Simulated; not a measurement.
Here is a crystal structure:

```
CELL_PARAMETERS angstrom
3.80104 0.00000 0.00000
0.00000 3.80104 0.00000
0.00000 0.00000 3.80104
ATOMIC_POSITIONS crystal
Si 0.00000 0.00000 0.00000
Si 0.00000 0.50000 0.50000
Si 0.50000 0.00000 0.50000
Si 0.50000 0.50000 0.00000
```

Work out the structure from the coordinates.

The element is silicon. The structure has Fm-3m (No. 225) symmetry and a face-centred cubic lattice. Prototype: face-centred cubic (Cu type). The cell holds four atoms. The coordination shell of Si holds twelve Si in a cuboctahedral arrangement at 2.69 Å. The bonds build a three-dimensional framework.

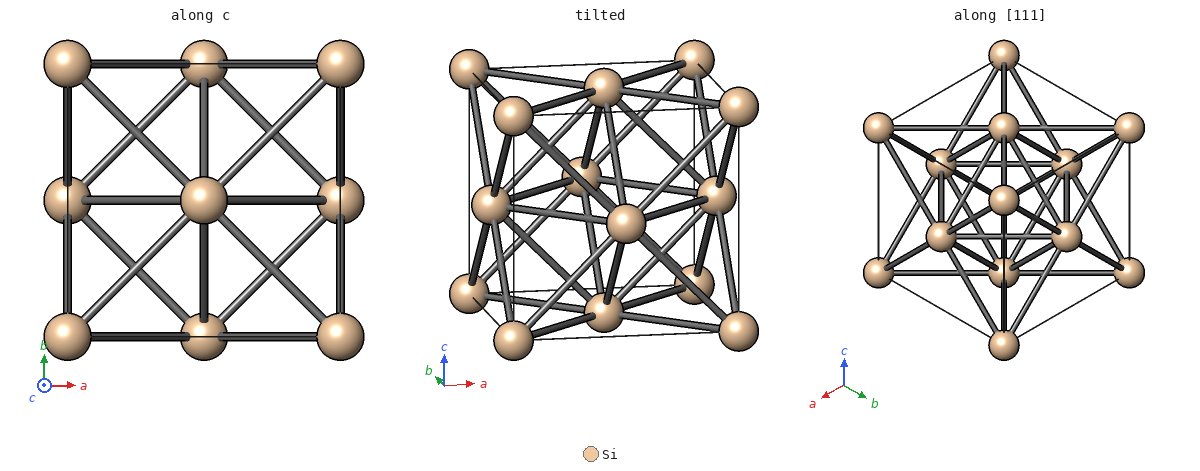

The image is a ball-and-stick drawing of a crystal, viewed along the c axis, slightly off an axis and along [111]. The frame is the conventional unit cell; atoms at its boundary are shown with their periodic copies.

Origin of the cell: a structure listed in the Materials Project. Earlier steps of the study may have refined or changed the cell and positions. It was run through an electronic-structure code as a DFT input.

Cost: a run of the PBE+D3(BJ) single point behind this needed 2.6 s on 2 threads of Intel Xeon at 2.7 GHz, with a peak memory of 0.38 GiB. Launch command: `dft run input.yaml --threads 2 --pin off --max-ram 5120MiB --backend cpu --events-out ev --progress --plain --runs-dir out`. The host was shared, so the time is rough. The program was a development build.
